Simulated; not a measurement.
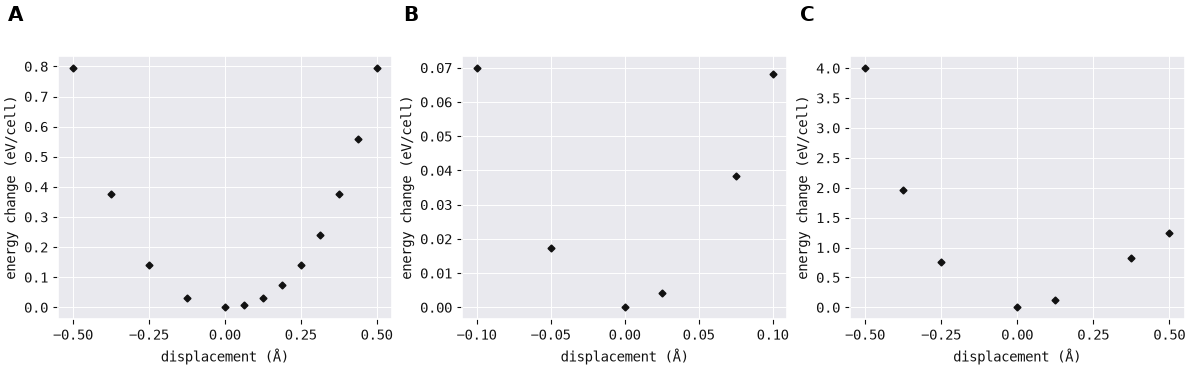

Each panel shows the energy change against displacement for one of these solids: AlGaAs₂, R3m (No. 160), 22.8 Å³/atom, moved element As, direction [0.0, 0.0, 1.0]; TaN, P-6m2 (No. 187), 10.8 Å³/atom, moved element N, direction [0.57735, 0.57735, 0.57735]; TaRu, Pm-3m (No. 221), 16.2 Å³/atom, moved element Ru, direction [-0.57735, -0.57735, -0.57735].

Calculation: all atoms of one element of a crystal moved along a line, all else fixed, by plane-wave density functional theory with PAW datasets, free energies less that of the undisturbed cell, pressure positive in compression; scalar-relativistic. Level: r2SCAN, no spin polarisation.

Question: Which panel belongs to which solid?

Answer: A is TaRu (energy change from 0.0000 eV/cell to 0.7943 eV/cell); B is TaN (energy change from 0.0000 eV/cell to 0.0699 eV/cell); C is AlGaAs₂ (energy change from 0.00 eV/cell to 4.00 eV/cell).

For AlGaAs₂, limits of the calculation: gap closes along the scan on a mesh chosen for the insulator; reference crystal is not relaxed.

For TaN, limits of the calculation: reference crystal is not relaxed.

For TaRu, limits of the calculation: reference crystal is not relaxed.

Run times: 22 of the runs behind this (r2SCAN single point; inputs of 2 to 4 atoms) needed 6.6 s to 6.5 min of wall time each (median 40 s), on one thread of various AMD EPYC, Arm Neoverse and Intel Xeon processors. The hosts were shared, so the times are rough. The program was a development build.
